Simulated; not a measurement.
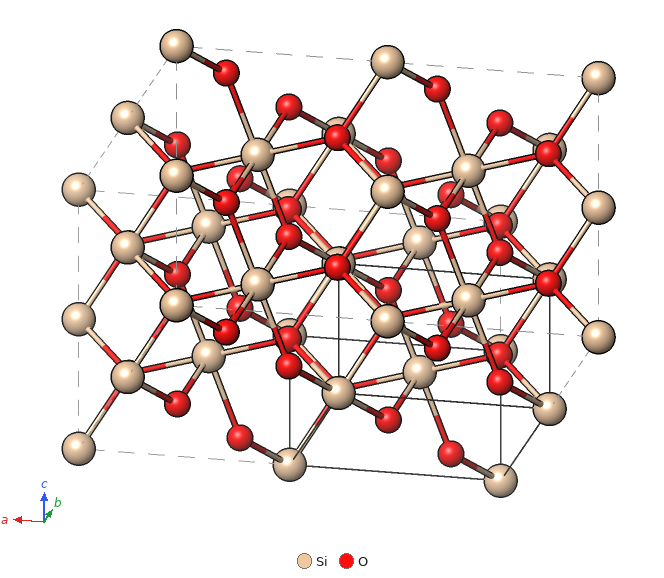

Structure drawing (ball-and-stick), viewed from a general direction. One simulation cell is drawn solid; the view covers 2×2×2 cells.

The program read this input:
```yaml
crystal:
  lattice:
    - [4.2361165246, 0.0, 0.0]
    - [0.0, 4.3208388551, 0.0]
    - [0.0, 0.0, 2.6904781099]
  atoms:
    - { symbol: Si, position: [0.5, 0.5, 0.5] }
    - { symbol: Si, position: [0.0, 0.0, 0.0] }
    - { symbol: O, position: [0.6930152168, 0.6930152168, 0.0] }
    - { symbol: O, position: [0.1930152168, 0.8069847832, 0.5] }
    - { symbol: O, position: [0.3069847832, 0.3069847832, 0.0] }
    - { symbol: O, position: [0.8069847832, 0.1930152168, 0.5] }
basis:
  ecutwfc: 420
kpoints:
  mp_grid: { grid: [6, 6, 8] }
hamiltonian:
  xc: pbe
scf:
  occupations: { method: gaussian, width: 0.05 }
output:
  forces: true
  stress: true
  eigenvalues: true
```
Run as:
```sh
dft run input.yaml --threads 1 --pin off --max-ram 2560MiB --backend cpu --events-out ev --progress --plain --runs-dir out
```

Setup: DFT PBE, scalar-relativistic, plane waves, PAW; plane waves to 420 eV, a 6×6×8 sampling of the Brillouin zone, Gaussian smearing of 0.05 eV, no spin polarisation.

### What is the electronic character?

An insulator at this level, with a gap of 4.73 eV on the k-mesh (the true edges may lie between mesh points, so the gap can be somewhat smaller).

### What is the computed pressure?

The computed pressure is -5.2 GPa (stretched: it would shrink). The stress isn't hydrostatic: its largest component is 9.3 GPa in size.

Its origin is a structure listed in the Materials Project. The cell was then strained or its atoms displaced on purpose. It went into a calculation with the program.

At this level of theory the cell isn't at rest (stretched, at -5 GPa), so its distances can differ from those at equilibrium, the more so the softer the solid.

Time and hardware: the PBE single point behind this (6 atoms in its input) needed 13 s of wall time on one thread of AMD EPYC 7571, with a peak memory of 0.37 GiB. The host was shared, so the time is rough. The program was a development build.
